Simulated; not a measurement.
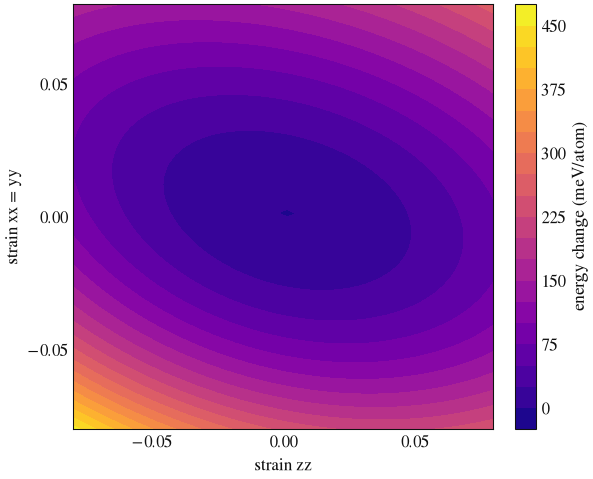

The figure shows the map of the energy change over strain zz and strain xx = yy.

Computed with an electronic-structure code: biaxial strain in the xy plane and strain along z of a crystal, fractional coordinates fixed, by plane-wave density functional theory with PAW datasets, free energies less that of the undisturbed cell, pressure positive in compression. Level: r2SCAN, no spin polarisation.

> For which of these solids was it computed?
A. Ta, Fm-3m (No. 225), 18.8 Å³/atom
B. BAs, F-43m (No. 216), 13.6 Å³/atom
C. ZnS, F-43m (No. 216), 19.8 Å³/atom

B, BAs: energy change from 0 meV/atom to 462 meV/atom. The others give: Ta, energy change from −77 meV/atom to 764 meV/atom; ZnS, energy change from 0 meV/atom to 331 meV/atom.

For BAs, limits of the calculation: gap closes along the scan on a mesh chosen for the insulator; reference crystal is not relaxed.

For Ta, limits of the calculation: reference crystal is not relaxed.

For ZnS, limits of the calculation: reference crystal is not relaxed.

Cost: 75 of the runs behind this (r2SCAN single point) took 5.2 to 47 s of wall time each (median 19 s), on one thread of various AMD EPYC, Arm Neoverse and Intel Xeon processors. The hosts were shared, and the program was a development build.
